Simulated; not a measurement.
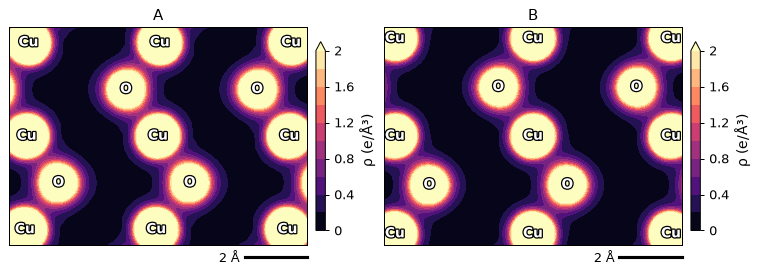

Cu2O. The valence electron density of two cells that differ in size and shape, on the (011̄) plane of each (indices in the axes of the calculation cell), at one length scale and on one colour scale: B has 14.4 Å³ an atom and A 12.4.

A point of a scan over the structure, not its minimum; computed without spin polarisation; PAW files of the earlier set (soft_1).

The calculation used DFT PBE+U, scalar-relativistic, plane waves, PAW.

The density is the valence pseudo-density of a PAW calculation; it isn't the true density close to the nuclei.

The larger cell:

```
CELL_PARAMETERS angstrom
4.41875 0.00000 0.00000
0.00000 4.41875 0.00000
0.00000 0.00000 4.41875
ATOMIC_POSITIONS crystal
Cu 0.25000 0.25000 0.25000
Cu 0.25000 0.75000 0.75000
Cu 0.75000 0.75000 0.25000
Cu 0.75000 0.25000 0.75000
O 0.00000 0.00000 0.00000
O 0.50000 0.50000 0.50000
```

The smaller cell: a = 4.202 Å, b = 4.202 Å, c = 4.202 Å, α = 89.21°, β = 89.21°, γ = 89.21°.

> What changes from the larger cell to the smaller?

From the larger cell to the smaller, Cu–O goes from 1.91 to 1.81 Å, and the density at its midpoint from 0.69 to 0.89 e/Å³; the pressure goes from −5 to 12 GPa; the Kohn–Sham gap goes from 0.56 eV to 0.88 eV.

Time and hardware: of two timed runs behind this (PBE+U single point; inputs of 6 atoms), the shorter took 12 s of wall time and the longer 17 s, on 2 threads of Arm Neoverse N1. Launch command: `dft run input.yaml --threads 2 --pin off --max-ram 4096MiB --backend cpu --events-out ev --progress --plain --runs-dir out`. The hosts were shared, so the times are rough. The program was a development build.
